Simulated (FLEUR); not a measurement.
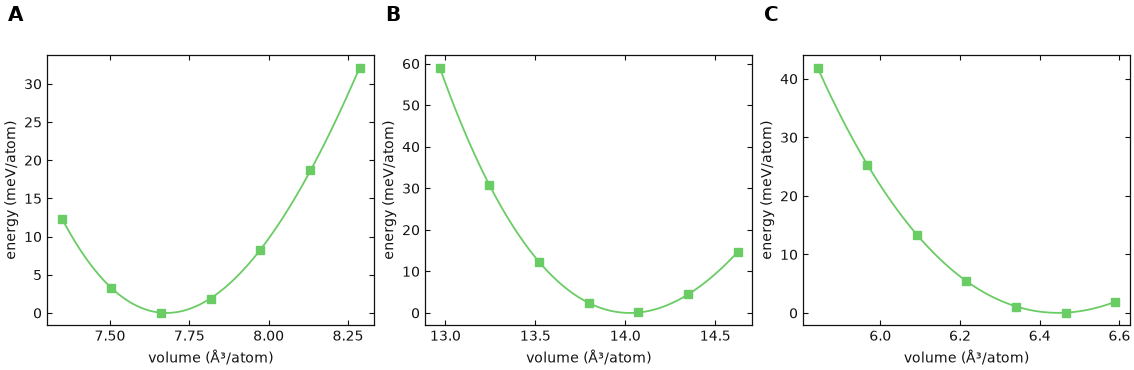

Each panel shows the energy against volume for one of these solids: CrB₂, P6/mmm (No. 191); FePt, P4/mmm (No. 123); NiH, Fm-3m (No. 225).

How it was computed, with FLEUR MaX-R8.1 (later development tree): all-electron LAPW DFT, collinear spins; energies at scaled volumes of the given cell, shape and fractions fixed, counted from the fit's minimum, third-order Birch-Murnaghan fit. Level: PBE, collinear spin.

Q: Which panel belongs to which solid?

A: A is CrB₂ (energy from 0.03 meV/atom to 32.09 meV/atom, V0 7.678 Å³/atom, B0 254 GPa); B is FePt (energy from 0.10 meV/atom to 59.00 meV/atom, V0 14.03 Å³/atom, B0 201 GPa); C is NiH (energy from 0.01 meV/atom to 41.90 meV/atom, V0 6.446 Å³/atom, B0 198 GPa).

For CrB₂, limits of the calculation: shape and atomic fractions are frozen while scaling, which makes layered, chain and framework solids too stiff.

For FePt, limits of the calculation: spin-orbit coupling left out, heavy elements; shape and atomic fractions are frozen while scaling, which makes layered, chain and framework solids too stiff.
